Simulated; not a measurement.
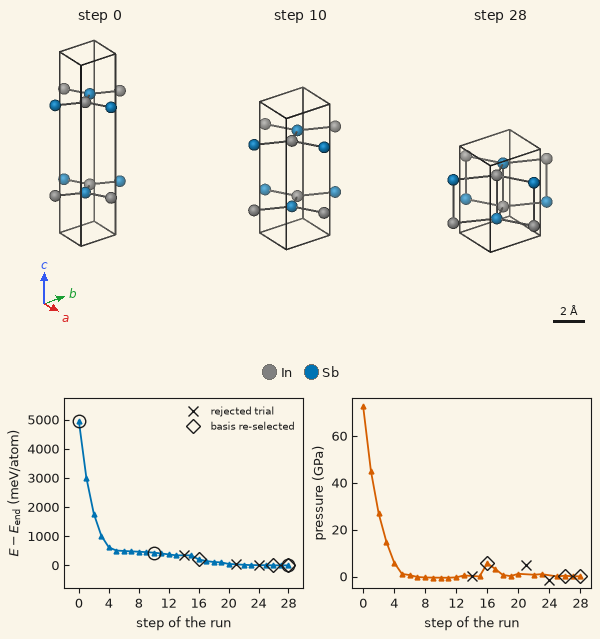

Frames of a relaxation of a crystal of InSb (a generated structure, set up in P6_3/mmc) (coarse preliminary run), marked on the history of the run. The picture is a ball-and-stick view of the cell of the calculation, seen slightly off an axis.

Case: B → In, N → Sb on all its sites, cell and atoms relaxed.

Theory: DFT PBE, scalar-relativistic, plane waves, PAW. Set-up: plane-wave cutoff 420 eV; k-point mesh 6 × 6 × 2; occupations gaussian; smearing width 0.1 eV; no spin polarisation; cell and atoms relaxed; force threshold 0.05 eV/Å; at most 60 steps.

What happens along the run?

After 22 accepted moves (28 points after the start) the energy has fallen by 4959 meV per atom. All forces vanish by symmetry, so only the cell relaxes. Pressure: 72.62 GPa at the start and 0.09 GPa at the end. The line search rejected the trial steps at points 14, 21, 24 of the run, counted from 0. At 3 points the geometry stayed and the basis and grid were re-selected for the new cell (energy shift of 140 meV per atom at most each time). No atom moves by more than 0.005 Å relative to the cell. The drawn cell changes as follows: a = b 3.686 → 5.325 Å (+44.5 %), c 12.240 → 5.855 Å (−52.2 %); the volume changes by −0.2 %. Among the contacts that change: In–Sb 6.120 → 2.927 Å, In–Sb 2.128 → 3.074 Å. New near contacts form: In–Sb (6.12 → 2.93 Å). The space group stays P6_3/mmc (No. 194). Cost: 2.2 min on 1 thread of Arm Neoverse V2, on a shared host, peak memory 0.41 GiB. Energy changes below include the shifts from bases selected anew. From step 0 to 10: volume +13.9 %, energy −4523 meV per atom. From step 10 to 28: volume −12.3 %, energy −436 meV per atom.

| step | E − E(0), meV/atom | pressure, GPa | volume, Å³/atom | note |
| --- | --- | --- | --- | --- |
| 0 | 0.00 | 72.62 | 35.998 |  |
| 1 | -1945.18 | 45.07 | 39.592 |  |
| 2 | -3188.51 | 26.91 | 43.356 |  |
| 3 | -3940.21 | 14.75 | 47.283 |  |
| 4 | -4339.36 | 5.93 | 51.383 |  |
| 5 | -4449.33 | 1.12 | 53.064 |  |
| 6 | -4465.54 | 0.62 | 50.880 |  |
| 7 | -4478.41 | -0.22 | 48.776 |  |
| 8 | -4490.90 | -0.40 | 46.227 |  |
| 9 | -4505.17 | -0.47 | 43.660 |  |
| 10 | -4522.76 | -0.50 | 41.003 |  |
| 11 | -4550.09 | -0.52 | 38.343 |  |
| 12 | -4583.39 | -0.35 | 35.693 |  |
| 13 | -4615.04 | 0.45 | 33.072 |  |
| 14 | -4615.00 | 0.35 | 32.710 | rejected |
| 15 | -4615.53 | 0.03 | 33.044 |  |
| 16 | -4755.36 | 5.66 | 33.044 | same geometry, new basis |
| 17 | -4808.73 | 3.28 | 34.193 |  |
| 18 | -4844.37 | 0.67 | 35.914 |  |
| 19 | -4856.39 | 0.17 | 35.841 |  |
| 20 | -4909.83 | 1.16 | 34.373 |  |
| 21 | -4899.17 | 4.95 | 32.538 | rejected |
| 22 | -4938.39 | 0.77 | 34.686 |  |
| 23 | -4950.99 | 1.01 | 34.783 |  |
| 24 | -4947.29 | -1.40 | 36.939 | rejected |
| 25 | -4953.40 | 0.04 | 35.590 |  |
| 26 | -4958.08 | 0.34 | 35.590 | same geometry, new basis |
| 27 | -4958.87 | 0.09 | 35.942 |  |
| 28 | -4958.94 | 0.09 | 35.942 | same geometry, new basis |
